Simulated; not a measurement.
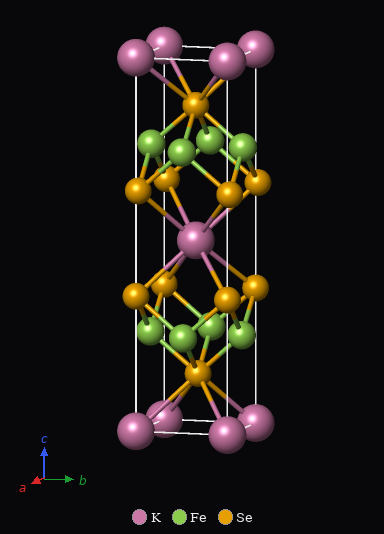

This ball-and-stick model is shown slightly off an axis. Lines trace the edges of the drawn cell (a repeat of the simulation cell).

Cell parameters: a = 3.784 Å, b = 3.784 Å, c = 14.906 Å, α = 90.00°, β = 90.00°, γ = 90.00°.

Treated as bonds: Fe–Se up to 3.06 Å, K–Se up to 4.20 Å (cut-off distances).

> What is the formula of the compound?

KFe2Se2. The cell holds 2 K, 4 Fe, 4 Se, counting shared atoms by their share.

> How many neighbours does K have, and of what kind?

Eight Se in a cubic arrangement at about 3.3 to 3.5 Å. Some metal-metal contacts may not be counted.

> What extended units do the bonds make?

With all bonds counted the structure is a three-dimensional framework. Leaving out the bonds to K, what remains is FeSe layers parallel to (001).

The structure was taken from a structure listed in the Materials Project. Earlier steps of the study may have refined or changed the cell and positions. A calculation with the program used it as input.

Run time: the BLYP single point behind this (5 atoms in its input) needed 7 s on one thread (processor not recorded). Command: `dft run input.yaml --threads 1 --pin off --max-ram 1331MiB --backend cpu --events-out ev --progress --plain --runs-dir out`. The program was a development build.
